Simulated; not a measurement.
## Run report: LiBr, elastic-constant calculation

The run: elastic-constant calculation of LiBr (Fm-3m, 2 atoms in the cell). Method and program: DFT, LDA, dispersion d4, plane waves, PAW, no spin polarisation.

The structure derives from an entry of the Crystallography Open Database.

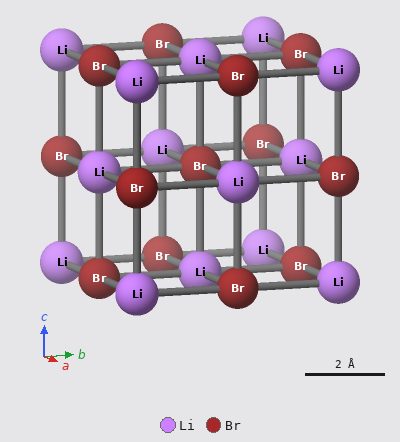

**Figure 1.** The structure as given in the input (ball-and-stick view of the cell 4 times as large as that of the calculation, set on its symmetry axes, seen slightly off an axis).

## Input
```yaml
crystal:
  lattice:
    - [0.0, 2.73971622875, 2.73971622875]
    - [2.73971622875, 0.0, 2.73971622875]
    - [2.73971622875, 2.73971622875, 0.0]
  atoms:
    - { symbol: Li, position: [0.0, 0.0, 0.0] }
    - { symbol: Br, position: [0.5, 0.5, 0.5] }
kpoints:
  mp_grid: { grid: [8, 8, 8] }
scf:
  occupations: { method: fixed }
hamiltonian:
  xc: lda
  pseudopotentials: { kind: paw }
  dispersion: d4
elastic:
  mode: relaxed_ion
  stencil: four_point
  amplitude: 0.005
```

Run on 1 thread of Intel Xeon (Sapphire Rapids), 64 GiB of memory available, shared host.

Launch command:
```bash
dft run input.yaml --threads 1 --pin off --max-ram 2560MiB --backend cpu --events-out ev --progress --plain --runs-dir out
```

## The program's output
```
Warning: the engine holds no damping parameters fitted to this dispersion correction and functional, so the run takes those fitted to pbe (hamiltonian.dispersion, under Limitations)
Engine: dft, x86_64-unknown-linux-gnu
Pseudopotentials: kind: paw
Pseudopotential: Li, paw, valence charge 3, recommended cutoff 420 eV (normal), Li.paw
Pseudopotential: Br, paw, valence charge 7, recommended cutoff 420 eV (normal), Br.paw
Functional definition: SPW92
  exchange = slater_x
  correlation = pw_c
Crystal: 2 atoms, lattice volume = 41.129 Å³
Basis set: ecut = 420 eV, 821 PW (Γ)
Bands: 9, of which v1, the nominal top of the filled ones, is band 5 counted from 1 (4 counted from 0)
Symmetry: 48 space group operations
Space group: Fm-3m (ITA 225), of the structure as read, at distance tolerance 3.5e-5 Å
k-points: 29 of 512
Non-local potential: Li, projectors of the file, l = 0: 3, l = 1: 2, l = 2: 1
Non-local potential: Br, projectors of the file, l = 0: 2, l = 1: 2, l = 2: 2
PAW form: soft (Blöchl's): semilocal exchange-correlation on the pseudo side does not see the compensation charge
PAW frozen core: Br, regenerated for the run's functional, and the local potential with it (the file was generated under x = pbe(κ = 0.804, μ = 0.2195149727645171), c = pbe(β = 0.06672455060314922))
PAW one-centre angular grid: Li, 110 points (default); XC on 64 Gauss nodes
PAW one-centre angular grid: Br, 110 points (default); XC on 64 Gauss nodes
Initial density: superposition of atomic densities (neutral atoms: chi_scale 0, normalization atom), corrected by the library's trained network
Initial wavefunctions: pseudopotential atomic-orbital guess
Functional: x = slater, c = lda
SCF iter   1: F=—  HF=-2898.942791 eV  |F-HF|=—  |Δ(HF+E_count)|=         —  Δρ=4.82e-3  dr2=4.47e-3  ethr=1.77e-3  ⟨swp⟩=5.0  Hψ=1543  notcnv=0  defer=50
preconditioner: auto → none  [insulator: Δε(μ)=4.694 eV  Ē_g=12.810 eV  n_scr=8 (ndim 8)  ℏωp=16.4 eV  f_vac=0.000  ε∞_Penn≈2.6]
SCF iter   2: F=—  HF=-2898.938687 eV  |F-HF|=—  |Δ(HF+E_count)|=   4.10e-3  Δρ=2.20e-3  dr2=9.52e-4  ethr=4.47e-5  ⟨swp⟩=2.0  Hψ=686  notcnv=0  defer=53
SCF iter   3: F=—  HF=-2898.937873 eV  |F-HF|=—  |Δ(HF+E_count)|=   8.14e-4  Δρ=1.31e-4  dr2=5.07e-6  ethr=9.52e-6  ⟨swp⟩=2.0  Hψ=454  notcnv=0  defer=54
SCF iter   4: F=—  HF=-2898.937872 eV  |F-HF|=—  |Δ(HF+E_count)|=   6.59e-7  Δρ=3.32e-5  dr2=4.69e-7  ethr=5.07e-8  ⟨swp⟩=2.4  Hψ=357  notcnv=0  defer=17
SCF iter   5: F=—  HF=-2898.937873 eV  |F-HF|=—  |Δ(HF+E_count)|=   3.84e-7  Δρ=4.56e-6  dr2=5.24e-9  ethr=4.69e-9  ⟨swp⟩=2.1  Hψ=358  notcnv=0  defer=10
SCF iter   6: F=—  HF=-2898.937873 eV  |F-HF|=—  |Δ(HF+E_count)|=  1.51e-10  Δρ=1.13e-6  dr2=1.58e-10  ethr=5.24e-11  ⟨swp⟩=2.3  Hψ=363  notcnv=0  defer=10
SCF iter   7: F=—  HF=-2898.937873 eV  |F-HF|=—  |Δ(HF+E_count)|=  3.18e-12  Δρ=2.95e-8  dr2=3.94e-13  ethr=1.58e-12  ⟨swp⟩=1.3  Hψ=282  notcnv=0  defer=10
SCF iter   8: F=-2898.937873 eV  HF=-2898.937873 eV  |F-HF|=4.55e-13  |Δ(HF+E_count)|=  4.55e-13  Δρ=6.44e-9  dr2=8.56e-15  ethr=1.00e-12  ⟨swp⟩=7.3  Hψ=1436  notcnv=0
SCF 1 converged in 8 iterations: F = -2898.937873 eV  dr2 = 8.56e-15
  greatest PAW one-centre occupation: 1.000 electrons in one spin orbital (limit 2), on the Li atom at site 0 (counted from 0), in its partial waves of l = 0
Crystal: 2 atoms, lattice volume = 40.718 Å³
Basis set: ecut = 420 eV, 797 PW (Γ)
Symmetry: 16 space group operations
k-points: 59 of 512
Initial density: handed on by an earlier stage of this run
Initial wavefunctions: those handed on with the density
iter 1 solved again at ethr=5.07e-7 eV; its pass at ethr=3.10e-3 eV (dr2=5.07e-5 eV) is discarded
SCF iter   1: F=—  HF=-2898.947055 eV  |F-HF|=—  |Δ(HF+E_count)|=         —  Δρ=3.84e-4  dr2=8.09e-5  ethr=5.07e-7  ⟨swp⟩=3.0  Hψ=4140  notcnv=0  defer=116
preconditioner: auto → none  [insulator: Δε(μ)=4.725 eV  Ē_g=12.860 eV  n_scr=8 (ndim 8)  ℏωp=16.5 eV  f_vac=0.000  ε∞_Penn≈2.6]
SCF iter   2: F=—  HF=-2898.947036 eV  |F-HF|=—  |Δ(HF+E_count)|=   1.90e-5  Δρ=1.72e-4  dr2=1.47e-5  ethr=5.07e-7  ⟨swp⟩=2.0  Hψ=760  notcnv=0  defer=101
SCF iter   3: F=—  HF=-2898.947033 eV  |F-HF|=—  |Δ(HF+E_count)|=   2.35e-6  Δρ=3.00e-5  dr2=4.19e-7  ethr=1.47e-7  ⟨swp⟩=2.0  Hψ=767  notcnv=0  defer=43
SCF iter   4: F=—  HF=-2898.947033 eV  |F-HF|=—  |Δ(HF+E_count)|=   7.24e-7  Δρ=8.21e-6  dr2=1.85e-8  ethr=4.19e-9  ⟨swp⟩=2.2  Hψ=730  notcnv=0  defer=5
SCF iter   5: F=—  HF=-2898.947033 eV  |F-HF|=—  |Δ(HF+E_count)|=  7.24e-10  Δρ=8.47e-7  dr2=1.91e-10  ethr=1.85e-10  ⟨swp⟩=2.2  Hψ=777  notcnv=0  defer=5
SCF iter   6: F=—  HF=-2898.947033 eV  |F-HF|=—  |Δ(HF+E_count)|=  5.82e-11  Δρ=1.05e-7  dr2=2.60e-12  ethr=1.91e-12  ⟨swp⟩=2.2  Hψ=825  notcnv=0  defer=5
SCF iter   7: F=-2898.947033 eV  HF=-2898.947033 eV  |F-HF|=4.55e-13  |Δ(HF+E_count)|=  1.36e-12  Δρ=7.11e-9  dr2=1.39e-14  ethr=1.00e-12  ⟨swp⟩=5.1  Hψ=1824  notcnv=0
SCF 2 converged in 7 iterations: F = -2898.947033 eV  dr2 = 1.39e-14
Crystal: 2 atoms, lattice volume = 41.540 Å³
Basis set: ecut = 420 eV, 853 PW (Γ)
iter 1 solved again at ethr=2.41e-9 eV; its pass at ethr=3.10e-3 eV (dr2=2.41e-7 eV) is discarded
SCF iter   1: F=—  HF=-2898.927807 eV  |F-HF|=—  |Δ(HF+E_count)|=         —  Δρ=3.87e-5  dr2=2.12e-7  ethr=2.41e-9  ⟨swp⟩=2.6  Hψ=3757  notcnv=0  defer=60
preconditioner: auto → none  [insulator: Δε(μ)=4.633 eV  Ē_g=12.765 eV  n_scr=8 (ndim 8)  ℏωp=16.3 eV  f_vac=0.000  ε∞_Penn≈2.6]
SCF iter   2: F=—  HF=-2898.927807 eV  |F-HF|=—  |Δ(HF+E_count)|=   3.60e-7  Δρ=1.82e-5  dr2=3.08e-8  ethr=2.12e-9  ⟨swp⟩=2.0  Hψ=767  notcnv=0  defer=60
SCF iter   3: F=—  HF=-2898.927807 eV  |F-HF|=—  |Δ(HF+E_count)|=   1.31e-7  Δρ=3.26e-6  dr2=1.17e-9  ethr=3.08e-10  ⟨swp⟩=2.0  Hψ=767  notcnv=0  defer=60
SCF iter   4: F=—  HF=-2898.927807 eV  |F-HF|=—  |Δ(HF+E_count)|=   3.75e-9  Δρ=9.38e-7  dr2=5.42e-11  ethr=1.17e-11  ⟨swp⟩=2.2  Hψ=725  notcnv=0  defer=60
SCF iter   5: F=—  HF=-2898.927807 eV  |F-HF|=—  |Δ(HF+E_count)|=  3.62e-10  Δρ=3.65e-8  dr2=2.07e-13  ethr=5.42e-13 (applied; sched 1.00e-12)  ⟨swp⟩=2.0  Hψ=720  notcnv=0  defer=60
SCF iter   6: F=-2898.927807 eV  HF=-2898.927807 eV  |F-HF|=0.00e0  |Δ(HF+E_count)|=  4.55e-13  Δρ=6.78e-9  dr2=5.86e-15  ethr=1.00e-12  ⟨swp⟩=5.0  Hψ=1791  notcnv=0
SCF 3 converged in 6 iterations: F = -2898.927807 eV  dr2 = 5.86e-15
Crystal: 2 atoms, lattice volume = 41.335 Å³
Basis set: ecut = 420 eV, 837 PW (Γ)
SCF iter   1: F=—  HF=-2898.932941 eV  |F-HF|=—  |Δ(HF+E_count)|=         —  Δρ=7.91e-6  dr2=5.64e-10  ethr=1.00e-12  ⟨swp⟩=7.7  Hψ=4110  notcnv=0  defer=73
preconditioner: auto → none  [insulator: Δε(μ)=4.664 eV  Ē_g=12.790 eV  n_scr=8 (ndim 8)  ℏωp=16.3 eV  f_vac=0.000  ε∞_Penn≈2.6]
SCF iter   2: F=—  HF=-2898.932941 eV  |F-HF|=—  |Δ(HF+E_count)|=   2.50e-8  Δρ=3.96e-6  dr2=1.40e-10  ethr=1.00e-12  ⟨swp⟩=1.0  Hψ=1003  notcnv=0  defer=73
SCF iter   3: F=—  HF=-2898.932941 eV  |F-HF|=—  |Δ(HF+E_count)|=   8.33e-9  Δρ=4.50e-8  dr2=1.03e-12  ethr=1.00e-12  ⟨swp⟩=1.0  Hψ=531  notcnv=0  defer=73
SCF iter   4: F=-2898.932941 eV  HF=-2898.932941 eV  |F-HF|=2.73e-12  |Δ(HF+E_count)|=  4.55e-13  Δρ=6.12e-9  dr2=6.26e-15  ethr=1.00e-12  ⟨swp⟩=5.0  Hψ=1783  notcnv=0
SCF 4 converged in 4 iterations: F = -2898.932941 eV  dr2 = 6.26e-15
Crystal: 2 atoms, lattice volume = 40.923 Å³
SCF iter   1: F=—  HF=-2898.942576 eV  |F-HF|=—  |Δ(HF+E_count)|=         —  Δρ=6.46e-6  dr2=3.62e-10  ethr=1.00e-12  ⟨swp⟩=8.0  Hψ=4181  notcnv=0  defer=69
preconditioner: auto → none  [insulator: Δε(μ)=4.713 eV  Ē_g=12.840 eV  n_scr=8 (ndim 8)  ℏωp=16.4 eV  f_vac=0.000  ε∞_Penn≈2.6]
SCF iter   2: F=—  HF=-2898.942576 eV  |F-HF|=—  |Δ(HF+E_count)|=   1.84e-8  Δρ=3.23e-6  dr2=9.01e-11  ethr=1.00e-12  ⟨swp⟩=1.0  Hψ=1003  notcnv=0  defer=69
SCF iter   3: F=—  HF=-2898.942576 eV  |F-HF|=—  |Δ(HF+E_count)|=   6.15e-9  Δρ=2.85e-8  dr2=4.10e-13  ethr=9.01e-13 (applied; sched 1.00e-12)  ⟨swp⟩=1.0  Hψ=531  notcnv=0  defer=69
SCF iter   4: F=-2898.942576 eV  HF=-2898.942576 eV  |F-HF|=9.09e-13  |Δ(HF+E_count)|=    0.00e0  Δρ=3.44e-9  dr2=3.34e-15  ethr=1.00e-12  ⟨swp⟩=5.0  Hψ=1766  notcnv=0
SCF 5 converged in 4 iterations: F = -2898.942576 eV  dr2 = 3.34e-15
Crystal: 2 atoms, lattice volume = 41.128 Å³
Symmetry: 8 space group operations
k-points: 95 of 512
iter 1 solved again at ethr=2.99e-7 eV; its pass at ethr=3.10e-3 eV (dr2=2.99e-5 eV) is discarded
SCF iter   1: F=—  HF=-2898.937652 eV  |F-HF|=—  |Δ(HF+E_count)|=         —  Δρ=1.53e-4  dr2=4.41e-6  ethr=2.99e-7  ⟨swp⟩=3.0  Hψ=6502  notcnv=0  defer=190
preconditioner: auto → none  [insulator: Δε(μ)=4.664 eV  Ē_g=12.813 eV  n_scr=8 (ndim 8)  ℏωp=16.4 eV  f_vac=0.000  ε∞_Penn≈2.6]
SCF iter   2: F=—  HF=-2898.937653 eV  |F-HF|=—  |Δ(HF+E_count)|=   1.69e-6  Δρ=7.46e-5  dr2=9.17e-7  ethr=4.41e-8  ⟨swp⟩=1.4  Hψ=972  notcnv=0  defer=154
SCF iter   3: F=—  HF=-2898.937653 eV  |F-HF|=—  |Δ(HF+E_count)|=   6.07e-7  Δρ=6.06e-6  dr2=7.12e-9  ethr=9.17e-9  ⟨swp⟩=2.4  Hψ=1351  notcnv=0  defer=59
SCF iter   4: F=—  HF=-2898.937653 eV  |F-HF|=—  |Δ(HF+E_count)|=   4.06e-9  Δρ=1.13e-6  dr2=7.19e-10  ethr=7.12e-11  ⟨swp⟩=2.1  Hψ=1240  notcnv=0  defer=59
SCF iter   5: F=—  HF=-2898.937653 eV  |F-HF|=—  |Δ(HF+E_count)|=  2.81e-10  Δρ=1.86e-7  dr2=1.36e-11  ethr=7.19e-12  ⟨swp⟩=2.3  Hψ=1182  notcnv=0  defer=59
SCF iter   6: F=—  HF=-2898.937653 eV  |F-HF|=—  |Δ(HF+E_count)|=  6.82e-12  Δρ=3.78e-8  dr2=2.29e-13  ethr=1.36e-13 (applied; sched 1.00e-12)  ⟨swp⟩=2.1  Hψ=1224  notcnv=0  defer=59
SCF iter   7: F=-2898.937653 eV  HF=-2898.937653 eV  |F-HF|=1.36e-12  |Δ(HF+E_count)|=    0.00e0  Δρ=1.70e-9  dr2=6.72e-16  ethr=1.00e-12  ⟨swp⟩=5.0  Hψ=2795  notcnv=0
SCF 6 converged in 7 iterations: F = -2898.937653 eV  dr2 = 6.72e-16
iter 1 solved again at ethr=4.38e-11 eV; its pass at ethr=3.10e-3 eV (dr2=4.38e-9 eV) is discarded
SCF iter   1: F=—  HF=-2898.937653 eV  |F-HF|=—  |Δ(HF+E_count)|=         —  Δρ=1.38e-5  dr2=4.16e-9  ethr=4.38e-11  ⟨swp⟩=3.6  Hψ=6467  notcnv=0  defer=101
preconditioner: auto → none  [insulator: Δε(μ)=4.663 eV  Ē_g=12.813 eV  n_scr=8 (ndim 8)  ℏωp=16.4 eV  f_vac=0.000  ε∞_Penn≈2.6]
SCF iter   2: F=—  HF=-2898.937653 eV  |F-HF|=—  |Δ(HF+E_count)|=   7.32e-8  Δρ=6.91e-6  dr2=9.13e-10  ethr=4.16e-11  ⟨swp⟩=1.0  Hψ=855  notcnv=0  defer=101
SCF iter   3: F=—  HF=-2898.937653 eV  |F-HF|=—  |Δ(HF+E_count)|=   2.43e-8  Δρ=6.69e-7  dr2=6.51e-11  ethr=9.13e-12  ⟨swp⟩=1.3  Hψ=939  notcnv=0  defer=101
SCF iter   4: F=-2898.937653 eV  HF=-2898.937653 eV  |F-HF|=0.00e0  |Δ(HF+E_count)|=  1.60e-10  Δρ=2.32e-8  dr2=8.97e-14  ethr=1.00e-12  ⟨swp⟩=4.6  Hψ=3799  notcnv=0
SCF 7 converged in 4 iterations: F = -2898.937653 eV  dr2 = 8.97e-14
Basis set: ecut = 420 eV, 829 PW (Γ)
SCF iter   1: F=—  HF=-2898.937815 eV  |F-HF|=—  |Δ(HF+E_count)|=         —  Δρ=5.14e-6  dr2=2.42e-10  ethr=1.00e-12  ⟨swp⟩=7.6  Hψ=6481  notcnv=0  defer=123
preconditioner: auto → none  [insulator: Δε(μ)=4.680 eV  Ē_g=12.815 eV  n_scr=8 (ndim 8)  ℏωp=16.4 eV  f_vac=0.000  ε∞_Penn≈2.6]
SCF iter   2: F=—  HF=-2898.937815 eV  |F-HF|=—  |Δ(HF+E_count)|=   1.06e-8  Δρ=2.57e-6  dr2=6.03e-11  ethr=1.00e-12  ⟨swp⟩=1.0  Hψ=1615  notcnv=0  defer=123
SCF iter   3: F=—  HF=-2898.937815 eV  |F-HF|=—  |Δ(HF+E_count)|=   3.55e-9  Δρ=1.66e-8  dr2=1.44e-13  ethr=6.03e-13 (applied; sched 1.00e-12)  ⟨swp⟩=1.0  Hψ=855  notcnv=0  defer=123
SCF iter   4: F=-2898.937815 eV  HF=-2898.937815 eV  |F-HF|=9.09e-13  |Δ(HF+E_count)|=    0.00e0  Δρ=4.50e-9  dr2=3.38e-15  ethr=1.00e-12  ⟨swp⟩=5.0  Hψ=2838  notcnv=0
SCF 8 converged in 4 iterations: F = -2898.937815 eV  dr2 = 3.38e-15
SCF iter   1: F=—  HF=-2898.937815 eV  |F-HF|=—  |Δ(HF+E_count)|=         —  Δρ=5.14e-6  dr2=2.42e-10  ethr=1.00e-12  ⟨swp⟩=7.6  Hψ=6688  notcnv=0  defer=138
SCF iter   2: F=—  HF=-2898.937815 eV  |F-HF|=—  |Δ(HF+E_count)|=   1.06e-8  Δρ=2.57e-6  dr2=6.03e-11  ethr=1.00e-12  ⟨swp⟩=1.0  Hψ=1615  notcnv=0  defer=138
SCF iter   3: F=-2898.937815 eV  HF=-2898.937815 eV  |F-HF|=4.55e-13  |Δ(HF+E_count)|=   3.55e-9  Δρ=1.43e-8  dr2=9.46e-14  ethr=1.00e-12  ⟨swp⟩=4.9  Hψ=3545  notcnv=0
SCF 9 converged in 3 iterations: F = -2898.937815 eV  dr2 = 9.46e-14
SCF converged after 8 iterations
Free energy (F): -2898.937873 eV
Harris-Foulkes:  -2898.937873 eV  (|F-HF|=4.55e-13)
Internal energy: -2898.937873 eV  (E = F + TS)
E sigma→0 (E₀):  -2898.937873 eV
Fermi energy:    1.893677 eV
--- Per-component energies (eV) ---
  E_band       = -101.956145
  E_kinetic    = 155.955278
  E_local      = -311.137208  (includes V_loc(G=0)·N_el)
  E_nonlocal   = 38.760871
  E_hartree    = 78.789723
  E_xc         = -272.510249
  E_vxc        = -119.529927  (∫ρ·V_xc dr)
  E_paw        = -2179.156444  (= ΣΔE_a)
  E_vpaw       = -23.584617  (= ΣTr[D̂ρ^β])
  E_aug_tail   = 0.000011  (compensation charges beyond the density's cutoff)
  E_ewald      = -409.553068
  E_disp       = -0.293297  (pairwise vdW)
  E_core_change = 0.206511  (= ΣΔE_core)
  E_smearing   = -0.000000  (= −TS)
  E_closure    = 0.000000  (closes the sum)
  Σ components = -2898.937873   (vs F -2898.937873, Δ=0.00e0)
--- Forces (eV/Å), atoms counted from 1 ---
  atom   1  Li    -0.00000000     0.00000000     0.00000000
  atom   2  Br     0.00000000    -0.00000000    -0.00000000
  max |Σ_I F_I| component: 8.78e-30 eV/Å
--- Stress (GPa, compression-positive) ---
       -3.752653       0.000000       0.000000
        0.000000      -3.752653       0.000000
        0.000000      -0.000000      -3.752653
  P = ⅓ Tr σ = -3.7527 GPa (-37.527 kbar)
--- Band table (eV; the first three rows and the last of 29) ---
  k-point 0: bands = ["-41.3973", "-11.6452", "1.8937", "1.8937", "1.8937", "6.5895", "12.2812", "12.2812", "12.2812"]
  k-point 1: bands = ["-41.3971", "-11.5803", "1.2781", "1.8502", "1.8502", "7.1300", "11.4967", "12.0604", "12.0604"]
  k-point 2: bands = ["-41.3967", "-11.4157", "0.1486", "1.7515", "1.7515", "7.6191", "10.9060", "10.9060", "11.4824"]
  k-point 28: bands = ["-41.3956", "-10.9673", "-0.3420", "-0.3420", "0.7113", "9.8064", "10.2366", "11.1866", "11.1866"]
--- Elastic constants: 2 strain directions × 4 members + reference (group order 48) ---
  dense FFT box of the reference and of every strained cell: 27×27×27
  strains applied: 11, 23; error gains: componentwise 1.00 (the most a stress slope's error grows in a printed constant), spectral 1.73 (1 for all six strains in a standard setting)
  pairwise dispersion correction: d4 (s6 = 1.0, s8 = 0.95948085, s9 = 1.0, a1 = 0.38574991, a2_bohr = 4.80688534), with the weights of each atom's references fixed at the reference crystal's, and the forces and stress that the weights' published response gives there kept as a pressure on the atom's counted neighbours (hamiltonian.dispersion)
  C = ∂σ_k/∂η_j (tension-positive GPa; Voigt order 11 22 33 23 13 12):
        35.039     11.723     11.723      0.000     -0.000     -0.000
        11.723     35.039     11.723      0.000      0.000     -0.000
        11.723     11.723     35.039     -0.000     -0.000      0.000
        -0.000      0.000      0.000     18.782     -0.000     -0.000
         0.000     -0.000      0.000      0.000     18.782      0.000
        -0.000      0.000     -0.000     -0.000     -0.000     18.782
  reference stress σ⁰ (GPa):      3.753      3.753      3.753      0.000     -0.000     -0.000
  C* (energy form; C + prestress term) asymmetry max|C*_kj − C*_jk| = 5.329e-15 GPa — a small one proves nothing (zero by symmetry where the batch's group is 432, −43m or m−3m); a large one is finite-difference/SCF noise where every solve meets its electron count
  moduli (Voigt/Reuss/Hill, GPa): K = 19.49/19.49/19.49   G = 15.93/15.09/15.51   E = 36.78   ν = 0.186
  mechanically stable: yes (min eigenvalue of sym C = 18.78 GPa)
  strain η (Voigt 11):  stress-route row diagonal C_11 = 35.04 GPa, energy-path curvature d²(F+E_count+ΔE)/dδ²/Ω₀ = 35.05 GPa
    cells at ±δ against ±2δ: C11 35.06 and 35.14 GPa, apart by 0.21 % of the column's largest entry
         δ    σ_11 (GPa)             F (eV)   n_scf  n_hpsi   n_pw
    -1.000e-2       3.3746       -2898.9470326       7   10675    817   relax 0 steps, max|allowed force component| 8.14e-31 eV/Å
    -5.000e-3       3.5707       -2898.9425758       4    8321    821   relax 0 steps, max|allowed force component| 5.55e-32 eV/Å
     5.000e-3       3.9213       -2898.9329411       4    8293    837   relax 0 steps, max|allowed force component| 3.70e-32 eV/Å
     1.000e-2       4.0774       -2898.9278072       6    9373    853   relax 0 steps, max|allowed force component| 4.31e-32 eV/Å
  strain η (Voigt 23):  stress-route row diagonal C_44 = 18.78 GPa, energy-path curvature d²(F+E_count+ΔE)/dδ²/Ω₀ = 16.92 GPa
    cells at ±δ against ±2δ: C44 18.79 and 18.80 GPa, apart by 0.06 % of the column's largest entry
         δ    σ_23 (GPa)             F (eV)   n_scf  n_hpsi   n_pw
    -1.000e-2      -0.1880       -2898.9376528       7   16630    837   relax 0 steps, max|allowed force component| 3.65e-30 eV/Å
    -5.000e-3      -0.0939       -2898.9378154       3   13206    829   relax 0 steps, max|allowed force component| 3.51e-30 eV/Å
     5.000e-3       0.0939       -2898.9378154       4   13157    829   relax 0 steps, max|allowed force component| 4.44e-30 eV/Å
     1.000e-2       0.1879       -2898.9376528       4   13420    837   relax 0 steps, max|allowed force component| 7.89e-31 eV/Å
```

## File elastic.tsv
```
# convention: tension-positive GPa; Voigt order 11 22 33 23 13 12; engineering shear strains; stresses and constants hold the Pulay correction, whose part of sigma0, of c and of each member's stress the lines and columns named pulay_correction_..._gpa give (of
# sigma0_gpa = 3.7526534774e0 3.7526534774e0 3.7526534774e0 3.7057778929e-16 -1.8528889464e-16 -4.6322223661e-16
# pulay_correction_sigma0_gpa = -2.2717717419e-2 -2.2717717419e-2 -2.2717717419e-2 7.0682103975e-22 7.0682103975e-22 -1.4136420795e-21
# fixed_weight_pressure_dispersion = d4
# dispersion_damping = {"method":"d4","s6":1.0,"s8":0.95948085,"s9":1.0,"a1":0.38574991,"a2_bohr":4.80688534}
# c_energy_asymmetry_gpa = 5.3290705182e-15
# group_order = 48
# error_gain_componentwise = 1.0000000000e0	error_gain_spectral = 1.7320508076e0
# k_voigt_gpa = 1.9494720318e1	k_reuss_gpa = 1.9494720318e1	k_hill_gpa = 1.9494720318e1
# g_voigt_gpa = 1.5932212593e1	g_reuss_gpa = 1.5092762521e1	g_hill_gpa = 1.5512487557e1
# youngs_gpa = 3.6781455810e1	poisson = 1.8554344278e-1
# min_eigenvalue_gpa = 1.8781580473e1	stable = true
# k	c_k1_gpa	c_k2_gpa	c_k3_gpa	c_k4_gpa	c_k5_gpa	c_k6_gpa	c_energy_k1_gpa	c_energy_k2_gpa	c_energy_k3_gpa	c_energy_k4_gpa	c_energy_k5_gpa	c_energy_k6_gpa	pulay_correction_c_k1_gpa	pulay_correction_c_k2_gpa	pulay_correction_c_k3_gpa	pulay_correction_c_k4_gpa	pu
```

## Key numbers

- outcome: converged
- space group (tolerance 0.01 Å): Fm-3m (225)
- electrons treated: 10
- free energy: −2898.9379 eV
- Fermi energy: 1.894 eV
- gap on the k-point mesh: 4.70 eV
- pressure: −3.75 GPa
- largest force (length of the vector): under 0.001 eV/Å
- wall time: 9.2 s
- peak memory: 0.36 GiB

## Notes

Settings chosen away from the usual ones: hamiltonian.dispersion = "d4", hamiltonian.xc = "lda". Notes on the run: the dispersion correction has no parameters fitted for this combination and takes those fitted for PBE.
